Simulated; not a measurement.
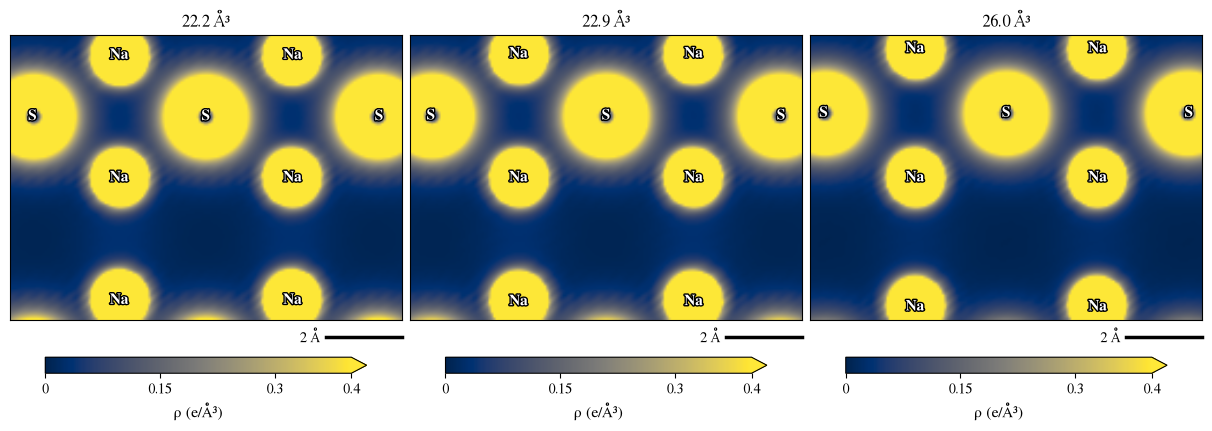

Na₂S. The valence pseudo-density of cells scaled evenly to different volumes (given per atom above each panel), on the (101̄) plane of each (indices in the axes of the cell below), at one length scale and on one colour scale.

Method: DFT PBE, scalar-relativistic, plane waves, PAW.

The largest cell:

```cif
data_structure
_symmetry_space_group_name_H-M 'P 1'
_symmetry_Int_Tables_number 1
_cell_length_a 4.7942
_cell_length_b 4.7942
_cell_length_c 4.7942
_cell_angle_alpha 60.000
_cell_angle_beta 60.000
_cell_angle_gamma 60.000
_cell_volume 77.92
loop_
_atom_site_label
_atom_site_type_symbol
_atom_site_fract_x
_atom_site_fract_y
_atom_site_fract_z
_atom_site_occupancy
Na1 Na 0.25000 0.25000 0.25000 1
Na2 Na 0.75000 0.75000 0.75000 1
S1 S 0.00000 0.00000 0.00000 1
```

| volume (Å³/atom) | Na–S contact in the plane (Å) | ρ at its midpoint (e/Å³) | pressure (GPa) | gap on the mesh (eV) | 
| --- | --- | --- | --- | --- |
| 22.19 | 2.786 | 0.178 | 2.0 | 2.66 | 
| 22.90 | 2.815 | 0.172 | 0.9 | 2.55 | 
| 23.61 | 2.844 | ? | ? | ? | 
| 25.97 | 2.936 | 0.140 | −2.2 | 2.15 | 

Q: What values belong in the row with question marks?

A: Over the known rows ln ρ falls by 1.63 per Å of Na–S distance (a least-squares line), which gives 0.163 e/Å³ at 2.844 Å; the calculation gives 0.163 e/Å³. For the pressure, a straight line in volume between the neighbouring rows gives 0.2 GPa; the calculation gives 0.0. For the gap on the mesh, a straight line in volume between the neighbouring rows gives 2.46 eV; the calculation gives 2.45.

Run times: 4 timed runs behind this (PBE single point; inputs of 3 atoms) took 2.4 to 23 s of wall time each, on one thread of Arm Neoverse V1. Launch command: `dft run input.yaml --threads 1 --pin off --max-ram 2560MiB --backend cpu --events-out ev --progress --plain --runs-dir out`. The hosts were shared, and the program was a development build.
